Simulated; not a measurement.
**AgCl: density, localisation and related maps**

Input file:

```
crystal:
  lattice:
    - [1.870909703, -5.5565952358, 0.0]
    - [1.870909703, 5.5565952358, 0.0]
    - [0.0, 0.0, 3.92403735]
  atoms:
    - { symbol: Ag, position: [0.3965554, 0.6034446, 0.75] }
    - { symbol: Ag, position: [0.6034446, 0.3965554, 0.25] }
    - { symbol: Cl, position: [0.86544873, 0.13455127, 0.25] }
    - { symbol: Cl, position: [0.13455127, 0.86544873, 0.75] }
basis:
  ecutwfc: 420
kpoints:
  mp_grid: { grid: [10, 10, 10] }
hamiltonian:
  xc: pbe
scf:
  occupations: { method: gaussian, width: 0.02 }
output:
  forces: true
  stress: true
  eigenvalues: true
  write_density: true
  write_potential: true
  elf: true
  volumetric_format: npy
relax:
  adjacent_minimum: "off"
  f_tol: 0.01
  max_steps: 80
  cell: { stress_tol: 0.05 }
```

Run with:

```sh
dft run input.yaml --threads 1 --pin off --max-ram 2560MiB --backend cpu --events-out ev --progress --plain --runs-dir out
```

Below, planes, directions and counts refer to the conventional cell (a = 3.79 Å, b = 11.62 Å, c = 3.89 Å, α = 90.00°, β = 90.00°, γ = 90.00°).

The fields are those of the relaxed geometry.

Space group Cmcm; a cell that goes back to a database of computed crystals (as listed there, or changed since), not necessarily the ambient phase; started from the database_63 prototype, which need not be the ambient phase.

All numbers below come from DFT PBE, scalar-relativistic, plane waves, PAW.

In a PAW calculation such maps are meaningful between the atoms, not at the nuclei.

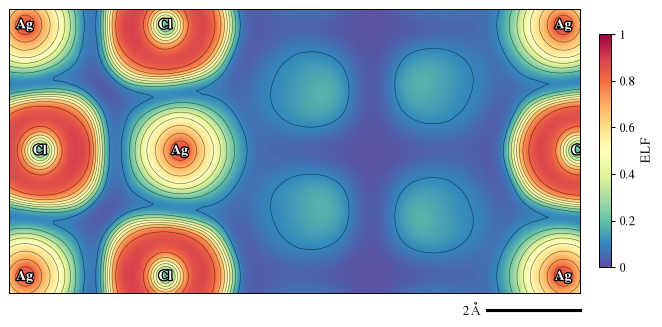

Figure 1. Electron localisation function on the (101) plane of the conventional cell.

> Read the bonding off the picture.

The plane passes through Ag and Cl nuclei.
Ag–Cl (2.73 Å): the ELF peaks at about 0.85 in the valence shell of Cl, 0.8 Å from its nucleus, and drops to about 0.10 between the two atoms; no shared electron pair shows on this line.
Ag–Cl (3.03 Å): the ELF is about 0.10 at the midpoint: no localised pair shows between them.
The features right at Ag lie inside the PAW spheres, where the map follows smoothed inner orbitals and isn't to be read closely.

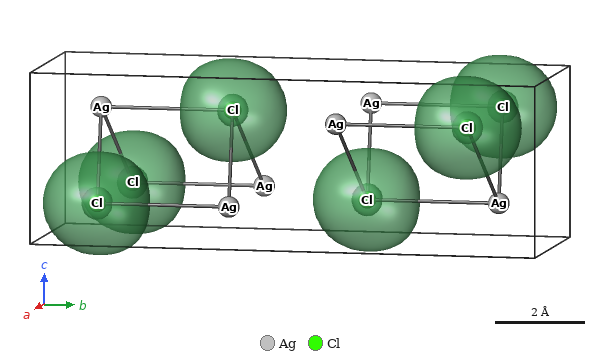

Figure 2. Isosurface of the ELF at 0.65 (green), seen slightly off an axis. Only the valence region is drawn (cores and ρ < 0.01 e/Å³ removed). Sticks mark near contacts.

> What do the ELF domains correspond to?

The surface consists of four regions wrapped around Cl (the valence shell of each), counted in one cell of 8 atoms. Regions shared between cells count once.

> Metal or insulator at this level of theory?

It is gapped, with a Kohn–Sham gap of 0.42 eV at the computed k-points, an upper bound to the gap of this method.

Cost: the PBE cell relaxation behind this (4 atoms in its input) took 60 s of wall time on one thread of AMD EPYC 9R45 (Zen 5), with a peak memory of 0.71 GiB. The host was shared, and the program was a development build.
